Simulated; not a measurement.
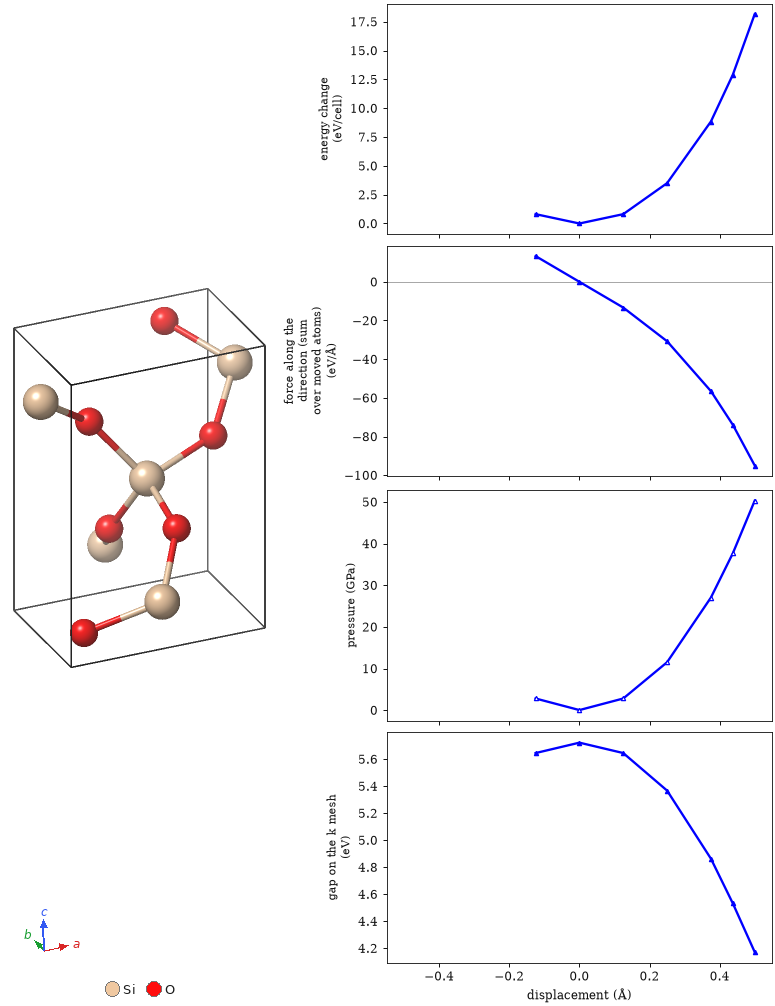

The figure shows the energy change, force along the direction (sum over moved atoms), pressure and gap on the k mesh against displacement for SiO₂, space group P3_121 (No. 152). The cell is drawn beside the plot.

The given structure:
```yaml
crystal:
  lattice:
    - [4.28475, -2.47374, 0.00005]
    - [4.28475, 2.47374, 0.00005]
    - [0.00006, 0.00000, 5.44050]
  atoms:
    - { symbol: Si, position: [0.47018, 0.00011, 0.16667] }
    - { symbol: Si, position: [0.52961, 0.47039, 0.50000] }
    - { symbol: Si, position: [0.99989, 0.52982, 0.83333] }
    - { symbol: O, position: [0.26693, 0.58758, 0.71454] }
    - { symbol: O, position: [0.85442, 0.41260, 0.61880] }
    - { symbol: O, position: [0.58740, 0.14558, 0.38120] }
    - { symbol: O, position: [0.14535, 0.26716, 0.04790] }
    - { symbol: O, position: [0.41242, 0.73307, 0.28546] }
    - { symbol: O, position: [0.73284, 0.85465, 0.95210] }
```

Computed with an electronic-structure code: all atoms of one element of a crystal moved along a line, all else fixed, by plane-wave density functional theory with PAW datasets, free energies less that of the undisturbed cell, pressure positive in compression; scalar-relativistic. Level: PBEsol, no spin polarisation.

wave cutoff 420 eV; k mesh 6×6×4; occupations Gaussian; smearing width 0.05 eV; k shift (0, 0, 0) (mesh steps); start relaxed; moved element O; direction (−0.4353, 0.7541, 0.4918) (Cartesian unit vector).

The points at displacement −0.5000 Å, −0.3750 Å and −0.2500 Å are left out of the plot. What values does the calculation give there?

| displacement (Å) | energy change (eV/cell) | force along the direction (sum over moved atoms) (eV/Å) | pressure (GPa) | gap on the k mesh (eV) |
| --- | --- | --- | --- | --- |
| −0.5000 | 18.2 | 95 | 50.3 | 4.171 |
| −0.3750 | 8.8 | 57 | 27.0 | 4.863 |
| −0.2500 | 3.5 | 31 | 11.5 | 5.368 |

Limits of the calculation: atoms far too close at some points of the scan.

Run times: 10 of the runs behind this (PBEsol single point; inputs of 9 atoms) took 18 to 31 s of wall time each (median 23 s), on 2 threads of Intel Xeon at 2.5 GHz (Skylake/Cascade Lake). Launch command: `dft run input.yaml --threads 2 --pin off --max-ram 5120MiB --backend cpu --events-out ev --progress --plain --runs-dir out`. The hosts were shared with other jobs. The program was a development build.
